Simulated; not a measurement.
System: substitution (removed Te, added As) in CdTe.

Starting cell:
```
CELL_PARAMETERS angstrom
0.00000 3.30960 3.30960
3.30960 0.00000 3.30960
3.30960 3.30960 0.00000
ATOMIC_POSITIONS crystal
Cd 0.00000 0.00000 0.00000
Te 0.75000 0.75000 0.75000
```

Calculation: charge states of a point defect in a periodic supercell, each relaxed, energies over the elements' standard states with the Fermi level at the host's valence band top, point-charge and potential alignment terms added, no band filling term, levels over that top; plane waves with PAW datasets; energies extrapolated to zero smearing. Level: PBE, allowed.

host atoms in supercell 54; wave cutoff 420 eV; k mesh 2×2×2; occupations Gaussian; smearing width 0.01 eV; k shift (0, 0, 0) (mesh steps); start displacement 0.06 Å; defect kind substitution; removed element Te; added element As; defect place (0.75, 0.75, 0.75) (fraction of the host cell vector); host gap 0.584 eV; static dielectric xx yy zz (12.6, 12.6, 12.6).

What does the calculation give for the formation energy of each charge state against the Fermi level?

The stable charge changes at 0.15 eV (0/−1) above the valence band top. Of the charges run, the lowest is 0 at the valence band top, −1 at mid-gap and −1 at the conduction band bottom, 0.58 eV higher. With the Fermi level at mid-gap the formation energy is 1.3 eV against the elements' standard states.

| charge | formation energy with the Fermi level at the valence band top (eV) |
| --- | --- |
| 0 | 1.49 |
| −1 | 1.64 |

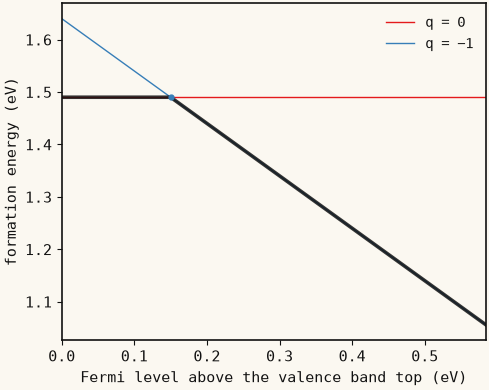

The thick line follows the lowest charge state; the axis spans the host's computed gap.

Limits of the calculation: a crossing between the sampled k points may be missed; charged cell in a neutralising background; coarse k mesh; fractional moment from partly filled bands; narrow smearing for a metal; random start near the defect, other minima possible; small supercell.

Wall times with 54 atoms in the input: PBE single point, 45 s; PBE relaxation (2 runs), 7.6 to 22 min each. They ran on 8 threads of Intel Xeon Platinum 8259CL (Skylake/Cascade Lake). Launch command: `dft run input.yaml --threads 8 --pin off --max-ram 20480MiB --backend cpu --events-out ev --progress --plain --runs-dir out`. The times give a sense of scale, and aren't a controlled comparison. The machines were shared with other jobs. The program was a development build.
